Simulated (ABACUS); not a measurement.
**ScS: 7 runs along one coordinate**

System: ScS (Fm-3m, 2 atoms in the cell).
Method: Kohn-Sham DFT of a periodic cell, PBE, PseudoDojo NC SR 0.4.1 PBE standard, no spin polarisation (ABACUS 3.10.1).

The 7 runs differ only in the geometry, by an even scaling of the cell at fixed fractional positions. The structure derives from an entry of the Crystallography Open Database.

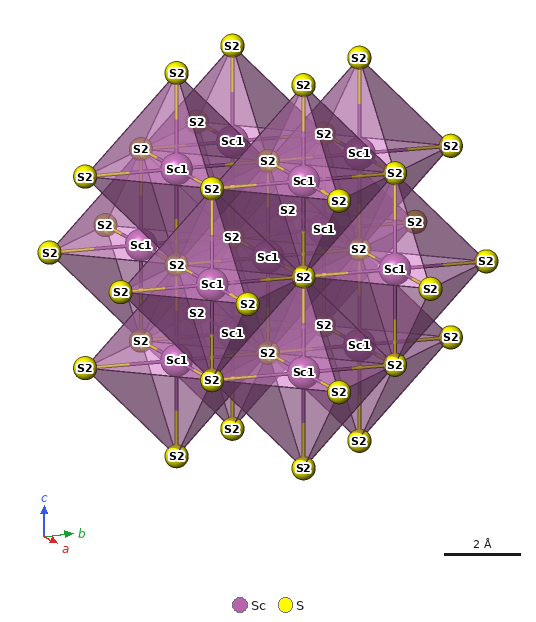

Figure 1. The structure of run 4 (polyhedral view of the cell 4 times as large as that of the calculation, set on its symmetry axes, seen slightly off an axis; polyhedra are completed across the faces of the cell; atoms are numbered from 1 in the order of the input).

**Input of run 4**
```
INPUT_PARAMETERS
suffix              ScS
calculation         scf
basis_type          lcao
pseudo_dir          ./
orbital_dir         ./
symmetry            1
dft_functional      pbe
ecutwfc             100
pseudo_rcut         10
nspin               1
nbands              13
ks_solver           genelpa
smearing_method     fd
smearing_sigma      0.00367493
scf_thr             1e-07
scf_nmax            100
mixing_type         broyden
mixing_beta         0.7
cal_force           1
cal_stress          1
out_mul             1
out_chg             1
out_pot             2
out_elf             1
```

**File STRU of run 4**
```
ATOMIC_SPECIES
Sc 44.9559 Sc.upf
S 32.0600 S.upf

NUMERICAL_ORBITAL
Sc_confined-atom_8au_3s2p2d1f.orb
S_confined-atom_7au_2s2p1d.orb

LATTICE_CONSTANT
1.8897261246

LATTICE_VECTORS
0.0000000000 2.5830000000 2.5830000000
2.5830000000 0.0000000000 2.5830000000
2.5830000000 2.5830000000 0.0000000000

ATOMIC_POSITIONS
Direct

Sc
0.0
1
0.5000000000 0.5000000000 0.5000000000 1 1 1

S
0.0
1
0.0000000000 0.0000000000 0.0000000000 1 1 1
```

**File KPT of run 4**
```
K_POINTS
0
Gamma
9 9 9 0 0 0
```

Command:
```bash
OMP_NUM_THREADS=1 mpirun -np 4 abacus > log
```

Run 2 differs from it as follows:
```diff
-out_chg             1
-out_pot             2
-out_elf             1
-0.0000000000 2.5830000000 2.5830000000
-2.5830000000 0.0000000000 2.5830000000
-2.5830000000 2.5830000000 0.0000000000
+0.0000000000 2.5480903152 2.5480903152
+2.5480903152 0.0000000000 2.5480903152
+2.5480903152 2.5480903152 0.0000000000
```

**Results, with one run withheld**

| run | volume per atom (Å³) | free energy per atom, from the lowest run given (meV) | pressure (GPa) |
| --- | --- | --- | --- |
| 1 | 16.199 | 55.52 | 11.80 |
| 2 | 16.544 | ? | ? |
| 3 | 16.889 | 17.32 | 6.14 |
| 4 | 17.233 | 6.76 | 3.72 |
| 5 | 17.578 | 1.15 | 1.54 |
| 6 | 17.923 | 0.00 | −0.44 |
| 7 | 18.267 | 2.86 | −2.21 |

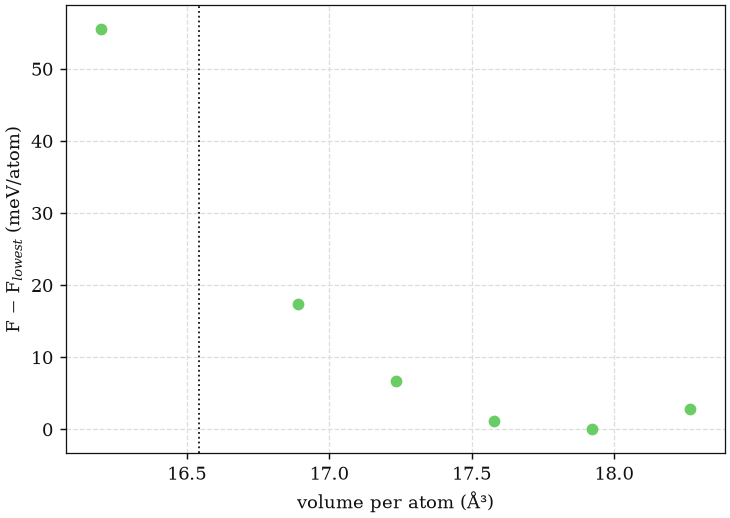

Figure 2. Free energy per atom of the runs given; the dotted line marks run 2.

What should run 2 give?

A cubic polynomial in V^(−2/3) (the Birch–Murnaghan form), fitted to the 6 runs given, misses them by at most 0.01 meV per atom. With x = V^(−2/3) − 0.14935 Å⁻², it reads F = 4.7939 + 3381.2 x + 5.8415e+05 x² + 5.6938e+05 x³ (meV per atom). At run 2 it gives 33.37 meV per atom, and the run itself gives 33.40. The slope of the fit gives a pressure −dF/dV of 8.82 GPa there, and the run prints 8.83 GPa. The fit has its minimum at 17.844 Å³ per atom, where V d²F/dV² gives 99.1 GPa: the bulk modulus at this level, since symmetry fixes the shape and the positions.

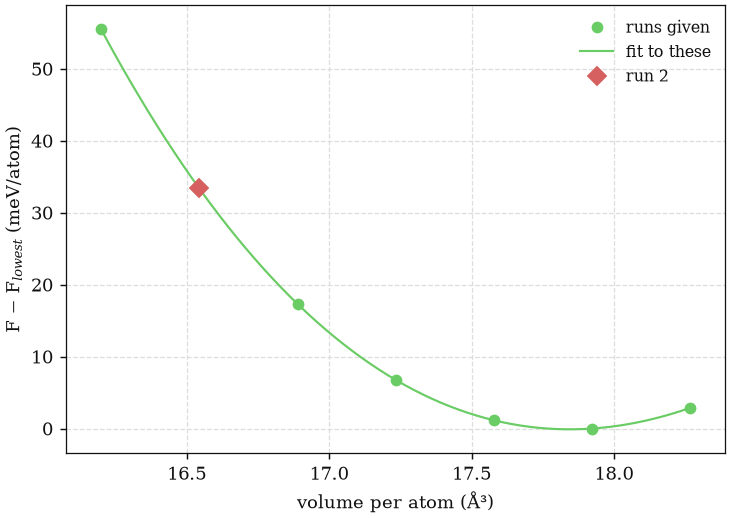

Figure 3. The fit and the withheld run.

**Some lines of the output (run 2)**
```
[...]
                             Volume (A^3) = 33.0883
 E_Fermi        0.9723438168         13.2294163236
 E_Fermi        0.9457397488         12.8674494086
 E_Fermi        0.9609013736         13.0737338973
 E_Fermi        0.9607921280         13.0722475344
 E_Fermi        0.9611416383         13.0770028661
 E_Fermi        0.9611863784         13.0776115867
 E_Fermi        0.9611734228         13.0774353163
 E_KS(sigma->0) -119.1294538674      -1620.8393722246
 E_Fermi        0.9611724721         13.0774223807
 final etot is -1620.8433084 eV
 EFERMI = 13.077422381 eV
 TOTAL-PRESSURE: 88.266168 KBAR
 !FINAL_ETOT_IS -1620.8433083537022412 eV
```

Notes: Points of doubt noted for this run: home made orbitals. The cell holds an odd number of electrons but the run has no spin polarisation.

Wall times with 2 atoms in the input: PBE equation of state (6 runs), 5.3 to 6.2 s each; PBE single point, 6.5 s. They ran on 4 MPI ranks of AMD EPYC 7B13 (Zen 3). This isn't a like-for-like benchmark. The hosts were shared, so the times are rough.
